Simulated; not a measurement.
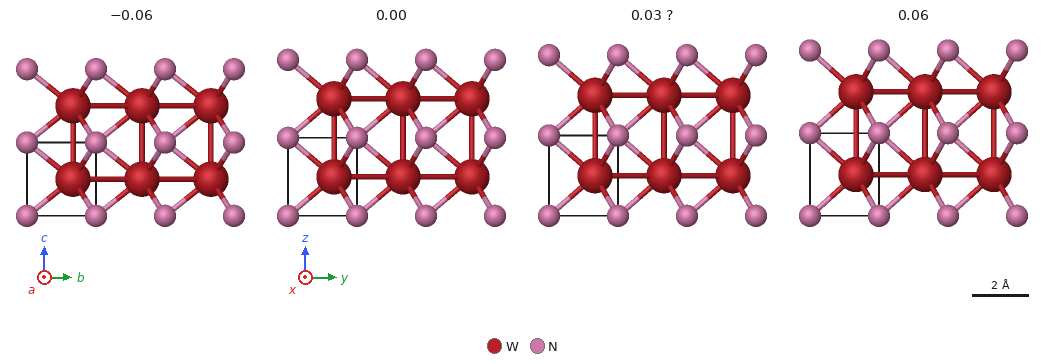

Crystalline WN (P-6m2): the cell is strained along z alone, with the atoms kept at their fractional coordinates. x, y and z are the Cartesian axes of the input. Style: ball-and-stick. Shown: the cell of the calculation, repeated 2 × 3 × 2 with one cell outlined, along the a axis.

Level of theory: DFT PBEsol, scalar-relativistic, plane waves, PAW. Set-up: plane-wave cutoff 420 eV; k-point mesh 18 × 18 × 16; occupations gaussian; smearing width 0.15 eV; no spin polarisation. Energies (free energies at the smearing named) are counted from the cell as listed in its source, which wasn't relaxed.

```json
{"strain": "−0.060", "ΔE (meV/atom)": "108.3"}
{"strain": "−0.045", "ΔE (meV/atom)": "60.8"}
{"strain": "−0.030", "ΔE (meV/atom)": "27.9"}
{"strain": "0.000", "ΔE (meV/atom)": "0.0"}
{"strain": "0.015", "ΔE (meV/atom)": "2.7"}
{"strain": "0.030", "ΔE (meV/atom)": "?"}
{"strain": "0.045", "ΔE (meV/atom)": "36.0"}
{"strain": "0.060", "ΔE (meV/atom)": "64.8"}
```

Fill in the missing row.

A straight line between the two neighbours gives 19.3 meV/atom. A cubic through the four nearest rows (0.000, 0.015, 0.045, 0.060) gives, with Lagrange weights, (−0.1667)(0.0) + (0.6667)(2.7) + (0.6667)(36.0) + (−0.1667)(64.8) = 15.0 meV/atom. The calculation gives 15.0 meV/atom, so the cubic is right to the digits shown and the straight line 4.3 meV/atom too high, as the curve bends upwards here.

The whole profile:

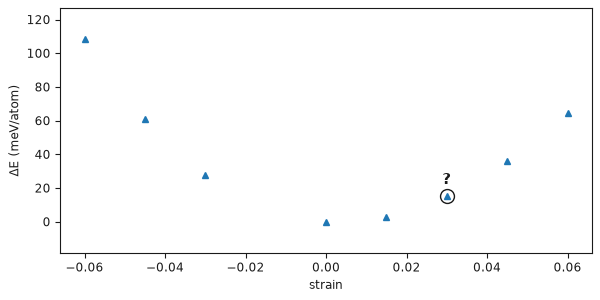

Time and hardware: 8 of the runs behind this (PBEsol single point; inputs of 2 atoms) took 4.6 to 6.9 s of wall time each (median 5.6 s), on one thread (processor not recorded). Launch command: `dft run input.yaml --threads 1 --pin off --max-ram 1228MiB --backend cpu --events-out ev --progress --plain --runs-dir out`. The program was a development build.
